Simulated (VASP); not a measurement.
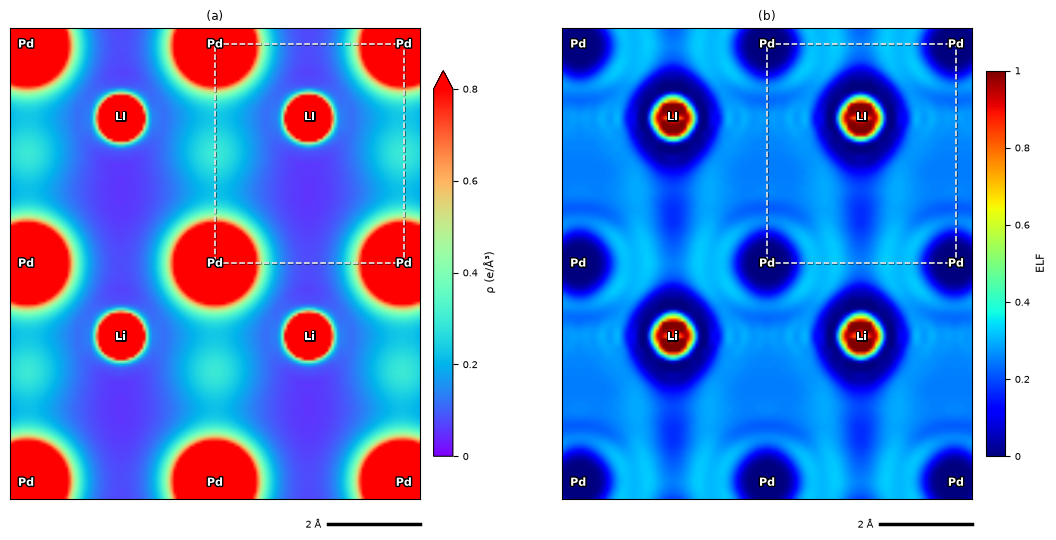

Figure. LiPd. (a) valence charge density (pseudo); (b) electron localisation function on the (110) plane of the conventional cell.

Space group P-6m2; computed pressure about 2 GPa in this cell.

Level of theory: VASP Kohn-Sham DFT of a periodic cell, PBE, VASP PAW PBE potentials, recommended, release 54 in VASP.

In a PAW calculation such maps are meaningful between the atoms, not at the nuclei.

```
Pd Li
1.0
     2.76730    0.00000    0.00000
    -1.38365    2.39655    0.00000
     0.00000    0.00000    4.13060
Pd Li
1 1
Cartesian
  0.0000 0.0000 2.0653
  1.3837 0.7988 0.0000
```

What do the fields say about this system?

Answer. The plane passes through Pd and Li nuclei. Li–Pd (2.61 Å): the density is about 0.23 e/Å³ at the midpoint; the ELF is about 0.30 at the midpoint; no localised pair shows between them. Between the atoms the lowest density in this plane is 0.06 e/Å³.

Cost: the PBE single point behind this (2 atoms in its input) took 33 s on one MPI rank of AMD EPYC 9R14 (Zen 4). The host was shared with other jobs, which can slow a run.
